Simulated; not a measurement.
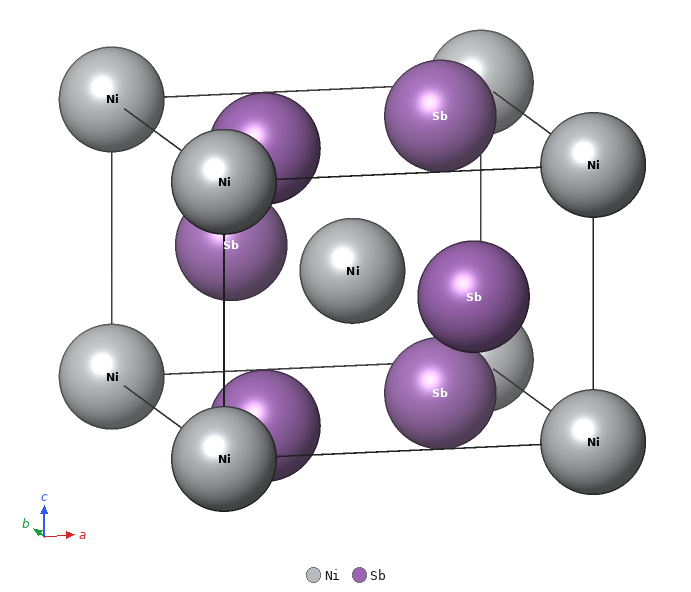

Structure drawing (spheres-only), viewed slightly off an axis. The lines enclose the conventional unit cell; boundary atoms appear with their images.

The box has a = 5.182 Å, b = 6.317 Å, c = 3.840 Å, α = 90.00°, β = 90.00°, γ = 90.00°.

What ratio of elements does the structure have?

NiSb$_{2}$. The cell holds 2 Ni, 4 Sb, counting shared atoms by their share.

Give the space group.

Pnnm (No. 58), with Ni on 2a and Sb on 4g.

It goes back to a structure as deposited in the Crystallography Open Database. Earlier steps of the study may have refined or changed the cell and positions. An electronic-structure calculation with the program was run on it.

Time and hardware: the PBE single point behind this (6 atoms in its input) took 5.1 min on one thread of Arm Neoverse V1, with a peak memory of 1.2 GiB. The host was shared, so the time is rough. The program was a development build.
